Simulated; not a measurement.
# Si2N2O: the cost of one run

Method: DFT PBE, scalar-relativistic, plane waves, PAW.

2 further runs of the same task are left out: 2 that didn't finish.

## (1) Starting point

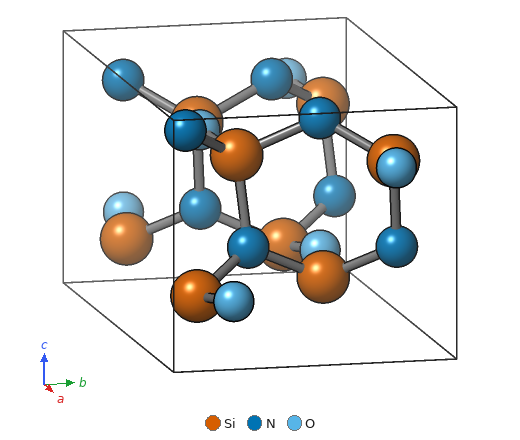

Start, viewed slightly off an axis; silicon orange, nitrogen blue, oxygen blue. The cell drawn here is the conventional one.

Structure file:

```
CELL_PARAMETERS angstrom
4.43450 -2.74650 0.00000
4.43450 2.74650 0.00000
0.00000 0.00000 4.84900
ATOMIC_POSITIONS crystal
Si 0.02780 0.33380 0.26900
Si 0.97220 0.66620 0.76900
Si 0.66620 0.97220 0.26900
Si 0.33380 0.02780 0.76900
N 0.09130 0.34410 0.62400
N 0.90870 0.65590 0.12400
N 0.65590 0.90870 0.62400
N 0.34410 0.09130 0.12400
O 0.78750 0.21250 0.23000
O 0.21250 0.78750 0.73000
```

Source of the structure: the Crystallography Open Database.

(A quick probe on a coarse mesh, which set the mesh and smearing, is not shown.)

## (3) Rough relaxation on the coarse mesh

Input file input.yaml:

```yaml
crystal:
  lattice:
    - [4.4345, -2.7465, 0.0]
    - [4.4345, 2.7465, 0.0]
    - [0.0, 0.0, 4.849]
  atoms:
    - { symbol: Si, position: [0.0278, 0.3338, 0.269] }
    - { symbol: Si, position: [0.9722, 0.6662, 0.769] }
    - { symbol: Si, position: [0.6662, 0.9722, 0.269] }
    - { symbol: Si, position: [0.3338, 0.0278, 0.769] }
    - { symbol: "N", position: [0.0913, 0.3441, 0.624] }
    - { symbol: "N", position: [0.9087, 0.6559, 0.124] }
    - { symbol: "N", position: [0.6559, 0.9087, 0.624] }
    - { symbol: "N", position: [0.3441, 0.0913, 0.124] }
    - { symbol: O, position: [0.7875, 0.2125, 0.23] }
    - { symbol: O, position: [0.2125, 0.7875, 0.73] }
basis:
  ecutwfc: 420
kpoints:
  mp_grid: { grid: [4, 4, 4] }
hamiltonian:
  xc: pbe
scf:
  occupations: { method: gaussian, width: 0.1 }
output:
  forces: true
  stress: true
  eigenvalues: true
relax:
  adjacent_minimum: "off"
  f_tol: 0.05
  max_steps: 80
  cell: { stress_tol: 0.5 }
```

Launch:

```bash
$ dft run input.yaml --threads 4 --pin off --max-ram 12288MiB --backend cpu --events-out ev --progress --plain --runs-dir out
```

Q: Estimate wall time and peak memory on 4 threads of AMD EPYC (Zen 3), shared host.

About 25 s, with a peak of 0.46 GiB.
